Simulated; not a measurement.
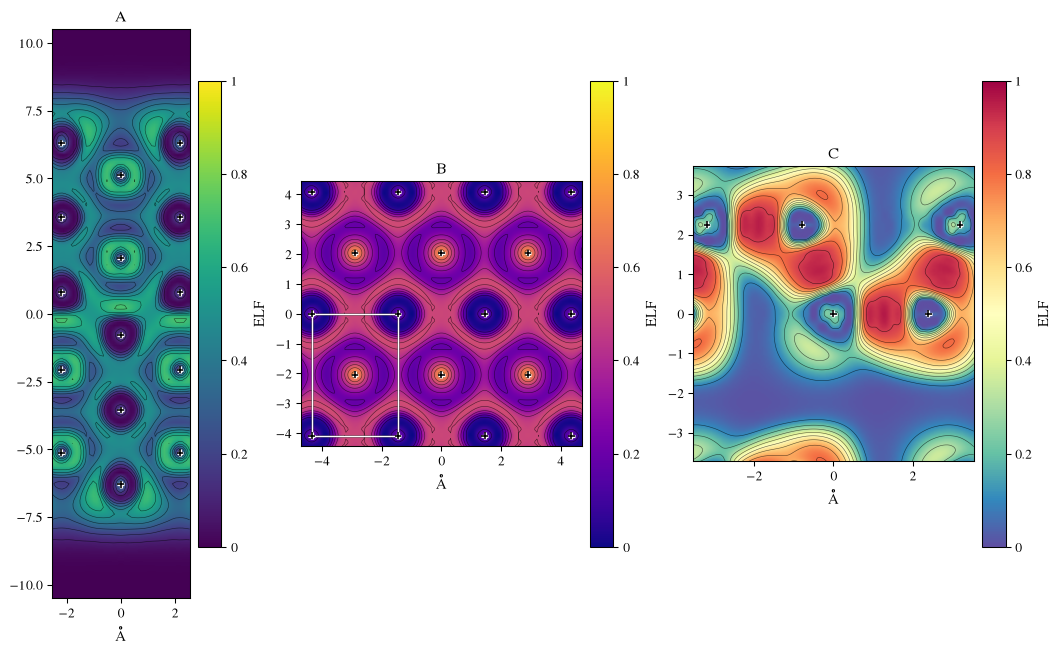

The ELF of 3 systems, each on a plane through atoms (crosses mark nuclei in the plane).

All numbers below come from an electronic-structure code, DFT PBE, scalar-relativistic, plane waves, PAW.

System 1: Al3Ru2 (slab), the (11̄0) plane of the calculation cell, a cut from vacuum to vacuum. Computed without spin polarisation.

```
CELL_PARAMETERS angstrom
3.10156 0.00000 0.00000
0.00000 3.10156 0.00000
0.00000 0.00000 27.74825
ATOMIC_POSITIONS crystal
Al 0.50000 0.50000 0.27297
Ru 0.00000 0.00000 0.31540
Al 0.50000 0.50000 0.37183
Ru 0.00000 0.00000 0.42574
Al 0.50000 0.50000 0.47162
Al 0.00000 0.00000 0.52838
Ru 0.50000 0.50000 0.57426
Al 0.00000 0.00000 0.62817
Ru 0.50000 0.50000 0.68460
Al 0.00000 0.00000 0.72703
```

System 2: AlNi, the (110) plane of the standardised cell. Space group P4/mmm; a structure from a database of computed crystals, not necessarily the ambient phase; computed without spin polarisation.

System 3: AlP, the (110) plane of the conventional cell. Space group P6₃mc; a structure from a database of computed crystals, not necessarily the ambient phase; changed on purpose from its base cell (all P atoms moved 0.04 A in one direction; relaxed back).

```
Al P
1.0
     3.88934    0.00014   -0.00059
    -1.94455    3.36824   -0.00031
    -0.00097   -0.00115    6.37819
Al P
2 2
Direct
  0.33317 0.66653 0.99998
  0.66664 0.33317 0.49998
  0.33319 0.66644 0.37502
  0.66645 0.33312 0.87502
```

**Match each panel to its system.**

Panel A is system 1, Al3Ru2: the plane holds Al and Ru. Al–Ru (2.49 Å): the ELF is about 0.40 at the midpoint. Panel B is system 2, AlNi: the plane holds Al and Ni. Al–Ni (2.51 Å): the ELF is about 0.40 at the midpoint. Panel C is system 3, AlP: the plane holds Al and P. Al–P (2.38 Å): the ELF peaks at about 0.95 between the atoms, as expected for a shared electron pair.

Wall times: PBE cell relaxation (2 runs, 2 to 4 atoms), 31 to 80 s each; PBE relaxation (10 atoms), 3 min. They ran on one thread of AMD EPYC 7R43 (Zen 3) or Arm Neoverse V2. Launch command: `dft run input.yaml --threads 1 --pin off --max-ram 2560MiB --backend cpu --events-out ev --progress --plain --runs-dir out`. Each time covers all that its run computed. The hosts were shared, and the program was a development build.
